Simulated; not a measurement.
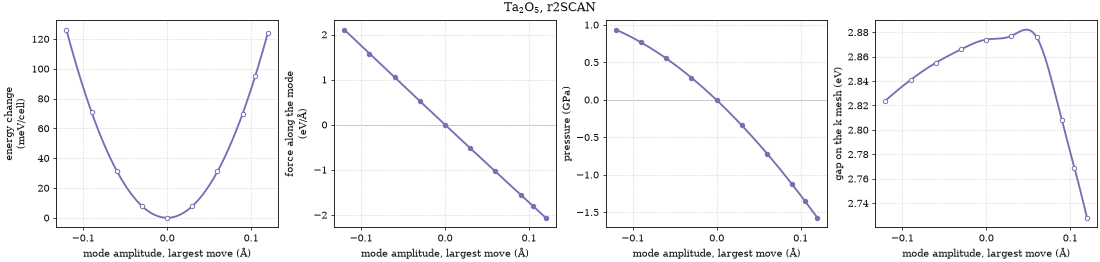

The picture above shows the energy change, force along the mode, pressure and gap on the k mesh against mode amplitude for Ta₂O₅, space group C2 (No. 5).

Starting cell:
```yaml
crystal:
  lattice:
    - [3.01406, -2.56465, 0.00805]
    - [3.01406, 2.56465, 0.00805]
    - [-2.74061, 0.00000, 5.07492]
  atoms:
    - { symbol: Ta, position: [0.22831, 0.15303, 0.29378] }
    - { symbol: Ta, position: [0.84697, 0.77169, 0.70622] }
    - { symbol: O, position: [0.63309, 0.21680, 0.64782] }
    - { symbol: O, position: [0.23643, 0.11382, 0.95965] }
    - { symbol: O, position: [0.27683, 0.72317, 0.50000] }
    - { symbol: O, position: [0.88618, 0.76357, 0.04035] }
    - { symbol: O, position: [0.78320, 0.36691, 0.35218] }
```

Displacement pattern for amplitude 1 (x, y, z for each atom, in the order of the cell):
```json
{"atom": "Ta1", "x": "0.02", "y": "0.06", "z": "0.29"}
{"atom": "Ta2", "x": "-0.02", "y": "0.06", "z": "-0.29"}
{"atom": "O3", "x": "0.18", "y": "0.10", "z": "0.20"}
{"atom": "O4", "x": "-0.27", "y": "-0.96", "z": "0.08"}
{"atom": "O5", "x": "0.00", "y": "0.43", "z": "0.00"}
{"atom": "O6", "x": "0.27", "y": "-0.96", "z": "-0.08"}
{"atom": "O7", "x": "-0.18", "y": "0.10", "z": "-0.20"}
```

Computed with an electronic-structure code: a normal mode of the cell frozen into a crystal at growing amplitude, by plane-wave density functional theory with PAW datasets, free energies less that of the undisturbed cell, pressure positive in compression; scalar-relativistic. Level: r2SCAN, no spin polarisation.

wave cutoff 500 eV; k mesh 6×6×6; occupations Gaussian; smearing width 0.05 eV; k shift (0, 0, 0) (mesh steps); start relaxed.

> Does the undistorted structure sit at the bottom of the curve?

Yes: the energy rises on both sides of the starting structure, which is therefore a minimum along this path.

> How does the force along the mode vary with mode amplitude?

It falls from 2.11 eV/Å at mode amplitude −0.120 Å to −2.06 eV/Å at 0.120 Å, and changes sign near 0.000 Å.

The computed values:

```tsv
mode amplitude, largest move (Å)	energy change (meV/cell)	force along the mode (eV/Å)	pressure (GPa)	gap on the k mesh (eV)
-0.120	126.3	2.11	0.935	2.824
-0.090	70.9	1.58	0.765	2.841
-0.060	31.5	1.05	0.551	2.855
-0.030	7.9	0.52	0.294	2.866
0.000	0.0	0.00	-0.004	2.874
0.030	7.8	-0.52	-0.342	2.877
0.060	31.1	-1.04	-0.717	2.876
0.090	70.0	-1.55	-1.129	2.808
0.105	95.2	-1.81	-1.348	2.769
0.120	124.2	-2.06	-1.574	2.728
```

Run times: 10 of the runs behind this (r2SCAN single point; inputs of 7 atoms) needed 7.6 to 12 s of wall time each (median 9.4 s), on 2 threads of Intel Xeon 6975P-C (Granite Rapids). Launch command: `dft run input.yaml --threads 2 --pin off --max-ram 5120MiB --backend cpu --events-out ev --progress --plain --runs-dir out`. The hosts were shared with other jobs. The program was a development build.
